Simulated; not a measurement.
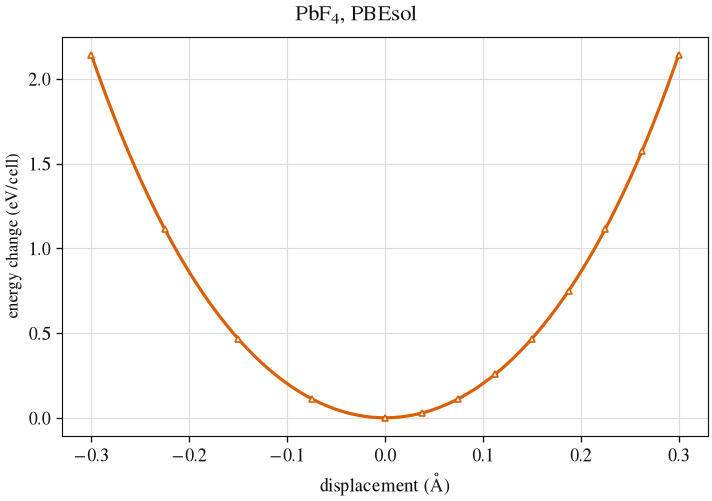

The picture above shows the energy change against displacement for PbF₄, space group I4/mmm (No. 139).

The given structure:
```yaml
crystal:
  lattice:
    - [-2.12350, 2.12350, 4.01500]
    - [2.12350, -2.12350, 4.01500]
    - [2.12350, 2.12350, -4.01500]
  atoms:
    - { symbol: Pb, position: [0.00000, 0.00000, 0.00000] }
    - { symbol: F, position: [0.24500, 0.24500, 0.00000] }
    - { symbol: F, position: [0.75500, 0.75500, 0.00000] }
    - { symbol: F, position: [0.50000, 0.00000, 0.50000] }
    - { symbol: F, position: [0.00000, 0.50000, 0.50000] }
```

Method: all atoms of one element of a crystal moved along a line, all else fixed, by plane-wave density functional theory with PAW datasets, free energies less that of the undisturbed cell, pressure positive in compression; scalar-relativistic. Level: PBEsol, no spin polarisation.

- wave cutoff: 420 eV
- k mesh: 10×10×10
- occupations: Gaussian
- smearing width: 0.05 eV
- k shift: (0, 0, 0) (mesh steps)
- start: as given
- moved element: Pb
- direction: (0, 0, 1) (Cartesian unit vector)

The points at displacement −0.225, −0.075, 0.15 and 0.3 follow from computed ones by symmetry.

From this curve and the settings, what does the calculation give for the force along the direction (sum over moved atoms), pressure and gap on the k mesh at the same points?

The force along the direction (sum over moved atoms) falls from 16.8 eV/Å at displacement −0.3000 Å to −16.8 eV/Å at 0.3000 Å, and changes sign near 0.000 Å. The pressure goes from 15.1 GPa at displacement −0.3000 Å to 15.1 GPa at 0.3000 Å, not monotonically, with a low of 3.6 GPa at 0.0000 Å. The gap on the k mesh stays open and runs from 1.634 eV at displacement −0.3000 Å to 1.634 eV at 0.3000 Å, with its largest value, 2.143 eV, at 0.0000 Å.

```csv
displacement (Å),force along the direction (sum over moved atoms) (eV/Å),pressure (GPa),gap on the k mesh (eV)
-0.3000,16.8,15.1,1.634
-0.2250,10.9,9.8,1.782
-0.1500,6.5,6.3,1.969
-0.0750,3.0,4.2,2.104
0.0000,0.0,3.6,2.143
0.0375,-1.5,3.7,2.132
0.0750,-3.0,4.2,2.104
0.1125,-4.7,5.1,2.061
0.1500,-6.5,6.3,1.969
0.1875,-8.6,7.9,1.871
0.2250,-10.9,9.8,1.782
0.2625,-13.6,12.2,1.703
0.3000,-16.8,15.1,1.634
```

Keep in mind: reference crystal is not relaxed.

Run times: 9 of the runs behind this (PBEsol single point; inputs of 5 atoms) took 5.4 to 14 s of wall time each (median 10 s), on one thread of Intel Xeon 6975P-C (Granite Rapids). Launch command: `dft run input.yaml --threads 1 --pin off --max-ram 2560MiB --backend cpu --events-out ev --progress --plain --runs-dir out`. The hosts were shared with other jobs. The program was a development build.
